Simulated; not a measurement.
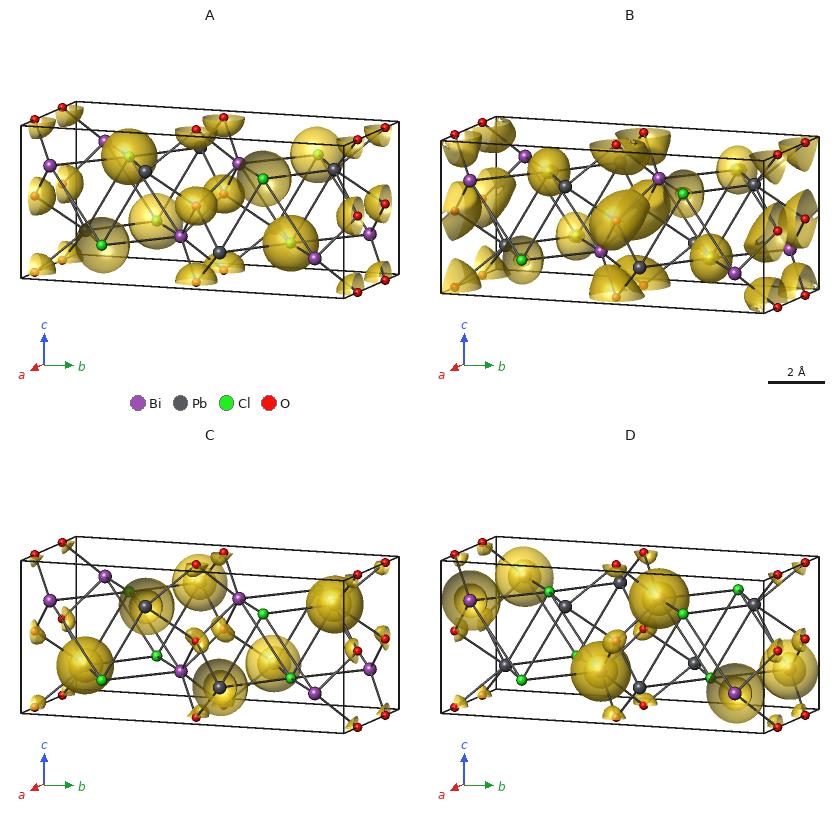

BiPbClO2: densities of the states in four energy windows, as isosurfaces (each at a level of its own) in the conventional cell.

Space group Cmcm; not relaxed (largest force 0.9 eV/Å); the calculation finds a residual pressure of about −3 GPa at this fixed cell. Spin-orbit coupling, left out here, splits and shifts the levels of such heavy elements, by tenths of an eV up to several eV.

The calculation used DFT PBEsol, scalar-relativistic, plane waves, PAW.

Core electrons are frozen (PAW), so the fields are smoothed inside the atomic spheres.

```xyz
20
Lattice="5.6270 0.0000 0.0000 0.0000 12.4250 0.0000 0.0000 0.0000 5.5750" Properties=species:S:1:pos:R:3 pbc="T T T"
Bi    0.0000   11.3068    1.3938
Bi    2.8135    5.0942    1.3938
Bi    2.8135    7.3308    4.1813
Bi    0.0000    1.1182    4.1813
Pb    0.0000    7.6414    1.3938
Pb    2.8135    1.4289    1.3938
Pb    2.8135   10.9961    4.1813
Pb    0.0000    4.7836    4.1813
Cl    2.8135    9.3188    1.3938
Cl    0.0000    3.1063    1.3938
Cl    0.0000    9.3188    4.1813
Cl    2.8135    3.1063    4.1813
O     1.4067    6.2125    2.7875
O     4.2203    0.0000    2.7875
O     4.2203    6.2125    0.0000
O     1.4067    0.0000    0.0000
O     4.2203    6.2125    2.7875
O     1.4067    0.0000    2.7875
O     1.4067    6.2125    0.0000
O     4.2203    0.0000    0.0000
```

Match the panels to the energy ranges (zero at the valence-band maximum): −10.0 to −8.3 eV, −7.3 to −5.8 eV, −4.7 to −3.1 eV and −3.1 to −1.6 eV.

Answer. Panel A: −3.1 to −1.6 eV, the middle third of the upper valence band, mainly Cl 3p (45 %) and O 2p (40 %).
Panel B: −4.7 to −3.1 eV, the lower third of the upper valence band, mainly O 2p (55 %), Bi 6p (20 %) and Cl 3p (15 %).
Panel C: −7.3 to −5.8 eV, a separate group of bands, mainly Pb 6s (65 %) and O 2p (20 %).
Panel D: −10.0 to −8.3 eV, a separate group of bands, mainly Bi 6s (70 %) and O 2p (15 %).
The characters are Löwdin shares on a minimal set of atomic orbitals.

The run took 25 s on 2 threads of Arm Neoverse V1, on a shared host, peak memory 0.87 GiB.
